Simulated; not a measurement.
Run report: C48H, single-point calculation (part 2 of 2)

Continued. System: C48H (defect cell, 49 atoms in the cell). Method: DFT PBE, scalar-relativistic, plane waves, PAW, spin-polarised; cutoff 420 eV, 2×2×2 k-mesh, Gaussian smearing of 0.05 eV, collinear spins. The structure derives from an entry of the Crystallography Open Database.

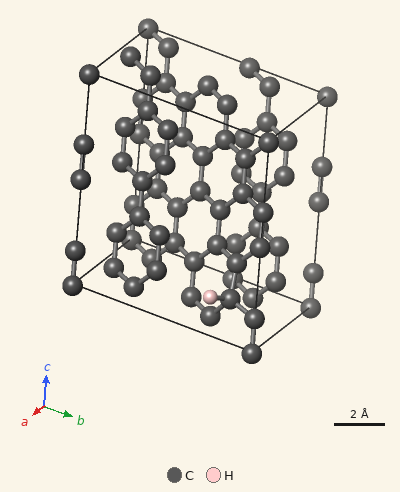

**Figure 1.** The structure (ball-and-stick view of the cell of the calculation, seen slightly off an axis). An atom can appear more than once, as a periodic image.

### The program's output, continued
```
--- Forces (eV/Å), atoms counted from 1 ---
  atom   1  C     -0.00314202     0.00347256    -0.00240537
  atom   2  C      0.00791672     0.00725874    -0.00397836
  atom   3  C     -0.00544146     0.00862733    -0.00213403
  atom   4  C      0.00058132     0.01082560    -0.00092305
  atom   5  C      0.00343902     0.00623878    -0.00219445
  atom   6  C      0.00000376    -0.00021847    -0.00101900
  atom   7  C      0.00446364     0.01150038    -0.00361921
  atom   8  C      0.00385892     0.00477768    -0.00100867
  atom   9  C      0.00995985     0.00643967    -0.00361069
  atom  10  C      0.00028916     0.01642576    -0.00514042
  atom  11  C      0.00479626     0.00292107    -0.00198492
  atom  12  C      0.02866130     0.03392533    -0.03168149
  atom  13  C     -0.00808588    -0.01983619    -0.00020874
  atom  14  C     -0.01390767    -0.01413239    -0.00010632
  atom  15  C     -0.00627649    -0.00135139     0.00113623
  atom  16  C     -0.00855227    -0.00261297     0.00068050
  atom  17  C     -0.00038671    -0.01933473     0.00084812
  atom  18  C      0.00580590    -0.01955053     0.00187334
  atom  19  C     -0.01279151    -0.00770327     0.00055884
  atom  20  C     -0.00771251    -0.00761616     0.00167533
  atom  21  C     -0.00353151     0.00522314     0.00063549
  atom  22  C     -0.00069279     0.00144976    -0.00001503
  atom  23  C      0.01357428    -0.01455891    -0.01200983
  atom  24  C      0.00793049    -0.01576615     0.00236209
  atom  25  C     -0.00810714    -0.00157568    -0.00126056
  atom  26  C      0.00278195    -0.01038654     0.00132180
  atom  27  C     -0.00438758    -0.01098165    -0.00193831
  atom  28  C     -0.00105393    -0.00810625     0.00092135
  atom  29  C     -0.00622456    -0.01454083    -0.00083320
  atom  30  C     -0.00534296    -0.01164554     0.00209965
  atom  31  C     -0.00262996    -0.00602294    -0.00311620
  atom  32  C     -0.00563391    -0.00394185     0.00083327
  atom  33  C     -0.02379984    -0.02424714     0.00687932
  atom  34  C     -0.00306557    -0.00817896     0.00094349
  atom  35  C     -0.00752997    -0.01001755    -0.00287173
  atom  36  C     -0.00395229    -0.01049298     0.00295304
  atom  37  C      0.00726835     0.00540987     0.00245257
  atom  38  C     -0.00667794    -0.00468353     0.00081826
  atom  39  C      0.01486900     0.01723352    -0.00010752
  atom  40  C      0.01328375     0.01635024    -0.00027805
  atom  41  C     -0.00089536     0.01283222     0.00110252
  atom  42  C     -0.00385502     0.01517389     0.00092110
  atom  43  C      0.00979873     0.00299993     0.00169225
  atom  44  C      0.00899329     0.00208176     0.00157145
  atom  45  C      0.01146101     0.01895791     0.00420482
  atom  46  C      0.01103969     0.01371073     0.00108940
  atom  47  C      0.00069107     0.01840294     0.00056865
  atom  48  C     -0.00949462     0.01467993     0.00134016
  atom  49  H     -0.00829642    -0.00941582     0.04095977
  max |Σ_I F_I| component: 2.32e-6 eV/Å
--- Band table (eV; the first three rows and the last of 16) ---
  k-point 0 ↑: bands = ["-12.7874", "-12.4565", "-10.9800", "-10.8164", "-10.7806", "-10.7292", "-10.6963", "-10.6734", "-10.6343", "-10.6146", "-10.5884", "-10.5837", "-10.5246", "-10.5182", "-7.5732", "-7.4656", "-7.4542", "-7.3278", "-7.3225", "-7.3143", "-6.5430", "-6.3637", "-6.3603", "-6.2738", "-6.2712", "-6.2519", "-5.9004", "-5.8262", "-5.7543", "-5.7527", "-5.6553", "-5.6546", "-5.6003", "-5.5914", "-3.6888", "-3.6870", "-3.5789", "-3.5771", "-2.1436", "-1.1857", "-0.9994", "-0.9966", "-0.9212", "-0.8917", "-0.8902", "-0.8297", "-0.8263", "-0.8237", "-0.8137", "-0.8106", "-0.8058", "-0.2342", "0.3001", "0.3326", "0.3460", "0.3646", "0.4317", "0.4372", "0.4418", "0.4687", "0.4767", "0.5109", "0.5195", "0.5219", "0.5252", "0.5462", "0.5496", "0.5510", "0.5558", "0.5602", "0.5605", "0.8147", "1.0391", "1.4730", "1.4928", "1.4993", "1.5161", "1.5767", "1.6341", "1.6378", "2.3695", "2.4590", "3.5488", "3.7804", "3.7835", "3.9075", "3.9138", "4.2591", "4.4592", "4.5168", "4.5473", "4.7171", "5.5352", "6.2931", "6.6685", "6.6838", "6.8995", "6.9138", "7.1487", "7.5674", "8.0580", "8.3980", "8.4720", "8.5284", "8.5349", "8.9343", "10.4717", "11.4786", "12.9508", "13.0340", "13.0933", "13.1554", "13.1898", "13.2116", "13.2219"]
  k-point 1 ↑: bands = ["-12.3595", "-12.2293", "-11.9966", "-11.9426", "-11.2583", "-11.2013", "-11.0948", "-11.0804", "-9.4363", "-9.3644", "-9.3046", "-9.2602", "-9.2060", "-9.1925", "-9.1811", "-9.1779", "-8.4973", "-8.4422", "-8.2209", "-8.2105", "-7.1506", "-7.0175", "-6.9099", "-6.8776", "-6.0686", "-5.9513", "-5.8807", "-5.8380", "-4.1140", "-3.8551", "-3.7735", "-3.7440", "-3.6969", "-3.6904", "-3.6784", "-3.6760", "-3.6732", "-3.6718", "-3.5728", "-3.5724", "-2.1507", "-2.1096", "-1.9858", "-1.9807", "-1.7287", "-1.4525", "-1.3165", "-1.2751", "-1.2370", "-0.9538", "-0.6509", "-0.5730", "-0.4820", "-0.4740", "0.0640", "0.2033", "0.2581", "0.2916", "0.3363", "0.3679", "0.3693", "0.3942", "0.3968", "0.8551", "0.8634", "0.9339", "0.9648", "1.0466", "1.7264", "1.7964", "1.8985", "1.9031", "1.9255", "2.0629", "2.2069", "2.2134", "2.2386", "2.6990", "2.8108", "2.8850", "2.9142", "3.0165", "3.0515", "3.0654", "3.0737", "3.1574", "3.1577", "3.1682", "3.4248", "3.4928", "4.3785", "4.7711", "4.7976", "4.8521", "5.2390", "5.3453", "7.1717", "8.3077", "8.4074", "8.6221", "8.8646", "9.3840", "9.6655", "9.9271", "10.0962", "10.4755", "10.5162", "10.5315", "10.5354", "10.5689", "10.5977", "10.6180", "11.4389", "11.6874", "13.0834"]
  k-point 2 ↑: bands = ["-12.3264", "-12.2012", "-12.0158", "-11.9949", "-11.2964", "-11.2515", "-11.0433", "-11.0337", "-9.4648", "-9.3924", "-9.3469", "-9.3064", "-9.1603", "-9.1543", "-9.1530", "-9.1329", "-8.4753", "-8.4186", "-8.2440", "-8.2388", "-7.1357", "-7.0035", "-6.9157", "-6.8928", "-6.0676", "-5.9465", "-5.8854", "-5.8552", "-4.1155", "-3.8633", "-3.7944", "-3.7687", "-3.7006", "-3.6963", "-3.6619", "-3.6593", "-3.6489", "-3.6439", "-3.5791", "-3.5777", "-2.1426", "-2.1072", "-1.9912", "-1.9862", "-1.6467", "-1.4460", "-1.2969", "-1.2664", "-1.2431", "-0.7420", "-0.6273", "-0.5777", "-0.4740", "-0.4648", "-0.0820", "0.1998", "0.2097", "0.2874", "0.3031", "0.3749", "0.3778", "0.3919", "0.3952", "0.4610", "0.4879", "0.5387", "1.2909", "1.6180", "1.7232", "1.7899", "1.9019", "1.9054", "1.9322", "2.0584", "2.1867", "2.2129", "2.2345", "2.5299", "2.5927", "2.6189", "2.7837", "2.8304", "2.8876", "2.9088", "3.1907", "3.6036", "3.6142", "3.6637", "3.6773", "3.6861", "4.4162", "4.6273", "4.7286", "4.9522", "5.1373", "5.1813", "7.1707", "8.3455", "8.4012", "8.4369", "8.8625", "9.5336", "9.6704", "9.7578", "10.0221", "10.2044", "10.2332", "10.2736", "10.6205", "10.8910", "10.9018", "10.9239", "11.9661", "12.3493", "13.0403"]
  k-point 7 ↓: bands = ["-12.2844", "-12.1406", "-12.0659", "-12.0215", "-11.3240", "-11.2727", "-10.9981", "-10.9864", "-9.4869", "-9.4089", "-9.3621", "-9.3328", "-9.1242", "-9.1131", "-9.1035", "-9.0972", "-8.4449", "-8.3822", "-8.2637", "-8.2579", "-7.1283", "-6.9959", "-6.9038", "-6.8708", "-6.0727", "-5.9488", "-5.8828", "-5.8436", "-4.1182", "-3.8715", "-3.8039", "-3.7815", "-3.6988", "-3.6878", "-3.6355", "-3.6332", "-3.6268", "-3.6224", "-3.5662", "-3.5651", "-2.1398", "-2.1075", "-1.9837", "-1.9807", "-1.5711", "-1.4378", "-1.2849", "-1.2529", "-1.2113", "-0.6081", "-0.5334", "-0.4498", "-0.4457", "-0.1961", "-0.1793", "-0.0356", "0.1172", "0.1386", "0.2079", "0.2842", "0.2882", "0.3508", "0.3809", "0.3960", "0.4102", "0.4116", "1.4135", "1.7203", "1.7869", "1.9107", "1.9135", "1.9391", "2.0092", "2.0563", "2.1793", "2.2172", "2.2481", "2.3959", "2.4294", "2.4525", "2.7698", "2.8285", "2.8922", "2.9207", "3.3636", "3.8760", "3.8971", "3.9410", "3.9918", "4.0912", "4.1667", "4.2155", "4.7341", "5.0887", "5.1279", "5.2072", "7.1150", "8.3036", "8.3206", "8.3986", "8.8326", "9.6238", "9.7031", "9.7383", "9.9721", "10.1382", "10.1705", "10.1907", "10.8377", "11.0466", "11.0804", "11.0897", "12.2144", "12.8278", "13.2681"]
--- Löwdin populations: 49 sites ---
  site symbol       q [e]    m [muB]
     0      C      3.9748    -0.0013
     1      C      3.9755    -0.0012
     2      C      3.9751    -0.0010
     3      C      3.9641    -0.0014
     4      C      3.9607    -0.0012
     5      C      3.9600    -0.0011
     6      C      3.9743    -0.0016
     7      C      3.9642    -0.0014
     8      C      3.9745    -0.0014
     9      C      3.9751    -0.0015
    10      C      3.9614    -0.0012
    11      C      4.0961    -0.0006
    12      C      3.9699    -0.0226
    13      C      3.9696    -0.0226
    14      C      3.9662    -0.0238
    15      C      3.9699    -0.0236
    16      C      3.9659    -0.0148
    17      C      3.9656    -0.0146
    18      C      3.9659    -0.0227
    19      C      3.9672    -0.0222
    20      C      3.9681    -0.0234
    21      C      3.9682    -0.0234
    22      C      3.9936    -0.0133
    23      C      3.9712    -0.0148
    24      C      3.9717     0.0025
    25      C      3.9338     0.0018
    26      C      3.9603     0.0031
    27      C      3.9718     0.0040
    28      C      3.9717     0.0040
    29      C      3.9719     0.0040
    30      C      3.9649     0.0039
    31      C      3.9710     0.0025
    32      C      3.9378     0.0046
    33      C      3.9723     0.0041
    34      C      3.9630     0.0039
    35      C      3.9368     0.0042
    36      C      3.9738     0.0447
    37      C      3.9845     0.0447
    38      C      3.9710     0.0450
    39      C      3.9725     0.0458
    40      C      3.9714     0.0452
    41      C      3.9712     0.0455
    42      C      3.9711     0.0448
    43      C      3.9714     0.0441
    44      C      3.9790     0.0450
    45      C      3.9721     0.0447
    46      C      3.9821     0.0451
    47      C      3.9740     0.0457
    48      H      0.7167    -0.0000
  spilling = 0.008628 (of n_electrons = 193.000000)
--- Band densities, each state counted as filled ---
  window                                       electrons  max residual (eV)  cut levels
  e_range: [-0.25, 0.25]             2.000000 + 2.125000             9.6e-5           0
  e_range: [-1.2, 0]                 1.375000 + 1.000000             1.5e-6           0
  e_range: [0, 1.2]                  1.625000 + 2.000000             1.6e-4           0
```

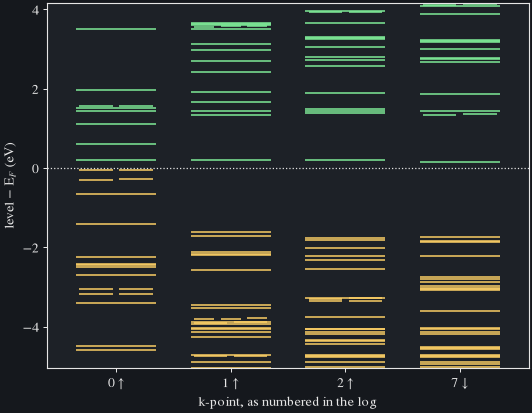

**Figure 2.** Kohn–Sham levels near the Fermi level (dotted) at the few k-points that the log prints; levels within 0.02 eV of each other stand side by side. The system is metallic on the full mesh.

### Results in brief

| quantity | value |
| --- | --- |
| outcome | converged |
| electrons treated | 193 |
| free energy | −12058.3138 eV |
| Fermi energy | 6.959 eV |
| gap on the k-point mesh | none (metallic) |
| net moment of the cell | 0.33 μB |
| integrated absolute moment | 0.69 μB |
| largest force (length of the vector) | 0.055 eV/Å |
| hardware | 4 threads of Arm Neoverse V2, 24 GiB of memory available, shared host |
| wall time | 20 s (CPU time 78 s) |
| peak memory | 1.7 GiB |

Notes on the run: no lower state was ruled out.
